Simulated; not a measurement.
Input of the run:

```
crystal:
  lattice:
    - [3.149723997, 0.0, 0.0]
    - [-1.5748619985, 2.7277409963, 0.0]
    - [0.0, 0.0, 6.6475426602]
  atoms:
    - { symbol: Mo, position: [0.0, 0.0, 0.0] }
    - { symbol: S, position: [0.3333333333, 0.6666666667, 0.2356692374] }
    - { symbol: S, position: [0.3333333333, 0.6666666667, 0.7643307626] }
basis:
  ecutwfc: 420
kpoints:
  mp_grid: { grid: [12, 12, 4] }
  band_path:
    path:
      - [[0.0, 0.0, 0.0], [0.5, 0.0, 0.0], [0.33333333, 0.33333333, 0.0], [0.0, 0.0, 0.0], [0.0, 0.0, 0.5], [0.5, 0.0, 0.5], [0.33333333, 0.33333333, 0.5], [0.0, 0.0, 0.5]]
      - [[0.5, 0.0, 0.5], [0.5, 0.0, 0.0]]
      - [[0.33333333, 0.33333333, 0.5], [0.33333333, 0.33333333, 0.0]]
    npoints: 14
hamiltonian:
  xc: pbe
  dispersion: d3bj
scf:
  occupations: { method: gaussian, width: 0.02 }
  n_extra_bands: 7
output:
  forces: true
  stress: true
  eigenvalues: true
  populations: true
  dos: { projected: true, de: 0.02, nscf_kmesh: { grid: [18, 18, 6] } }
  bader: true
  write_density: true
  write_potential: true
  elf: true
  volumetric_format: npy
```

Launched with:
```bash
dft run input.yaml --threads 1 --pin off --max-ram 2560MiB --backend cpu --events-out ev --progress --plain --runs-dir out
```

What does the calculation give for the electronic structure? The path is Γ–M–K–Γ–A–L–H–A|L–M|H–K.

The material is gapped. The gap along this path is 1.21 eV and indirect, from the valence-band top at A to the conduction-band bottom between K and Γ; the smallest direct gap is 1.76 eV, at H. The top valence level at A is a single band, not degenerate (spin aside). The top valence band spans 1.6 eV and the lowest conduction band 1.2 eV. The direct gaps are 2.37 eV at A, 3.38 eV at Γ and 3.22 eV at M.

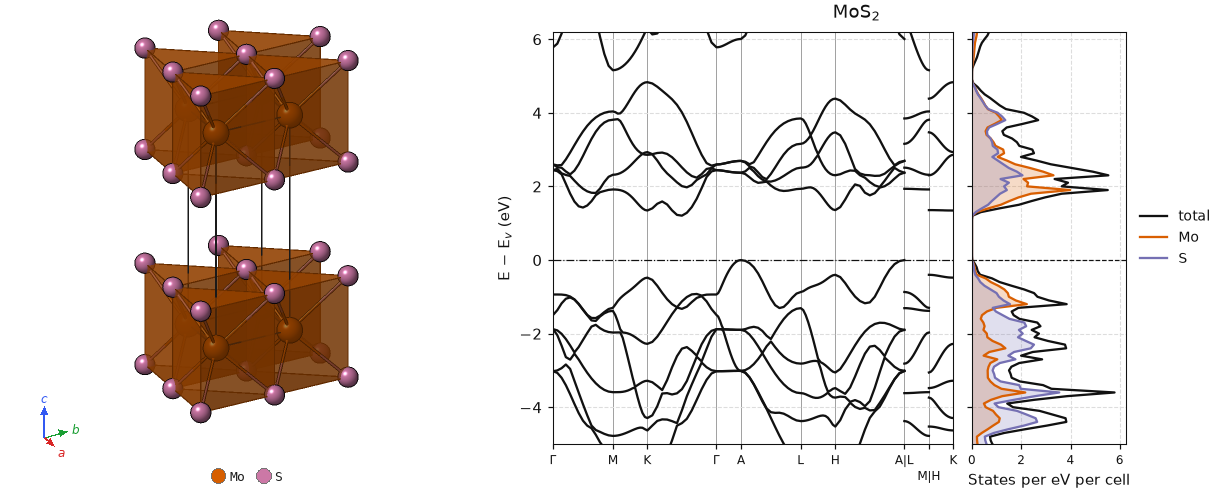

Band structure and density of states, beside the structure. Energies are counted from the top of the valence band. The partial curves are projected on Löwdin-orthogonalised atomic shells.

Time and hardware: the PBE+D3(BJ) single point behind this (3 atoms in its input) needed 46 s of wall time on one thread of Intel Xeon Platinum 8259CL (Skylake/Cascade Lake), with a peak memory of 0.44 GiB. The host was shared with other jobs. The program was a development build.
